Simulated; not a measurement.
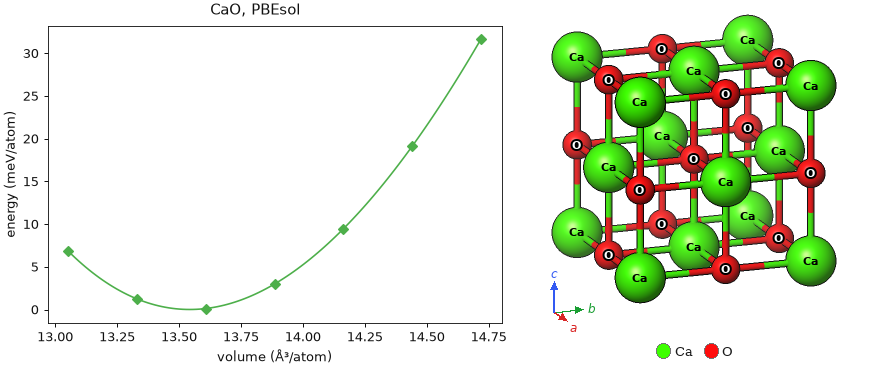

The picture above shows the energy against volume for CaO, space group Fm-3m (No. 225). The conventional cell is drawn beside the plot.

Cell as given: a = 3.399 Å, b = 3.399 Å, c = 3.399 Å, α = 60.00°, β = 60.00°, γ = 60.00°; 2 atoms.

Calculation: all-electron LAPW DFT, no spin polarisation; energies at scaled volumes of the given cell, shape and fractions fixed, counted from the fit's minimum, third-order Birch-Murnaghan fit. Level: PBEsol.

- k mesh: 10×10×10
- occupations: Fermi–Dirac
- smearing width: 0.05 eV
- potentials: all electron LAPW, scalar relativistic
- program settings: basis error eV/atom 0.001

This calculation gives: equilibrium volume 13.54 Å³/atom and bulk modulus 115 GPa.

Now the level changes from PBEsol to r2SCAN. What happens?

The equilibrium volume rises from 13.54 to 13.78 Å³/atom (+1.8 %) and the bulk modulus hardly changes (115 and 117 GPa).

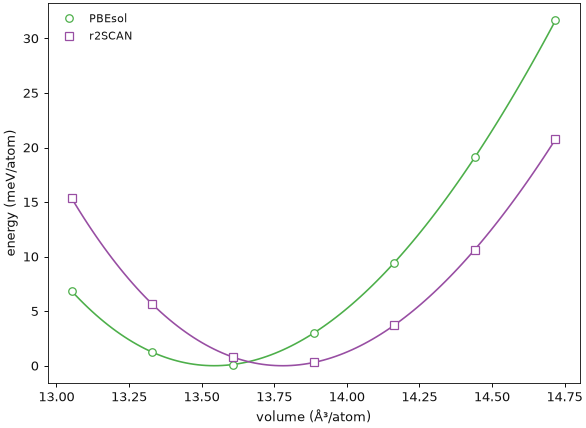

The two results together.

V0 and the bulk modulus come from third-order Birch–Murnaghan fits.

Wall times with 2 atoms in the input: PBEsol equation of state, 39 s; r2SCAN equation of state, 49 s. They ran on one thread of Arm Neoverse V1. This isn't a like-for-like benchmark. The hosts were shared, so the times are rough. The program was a development build.
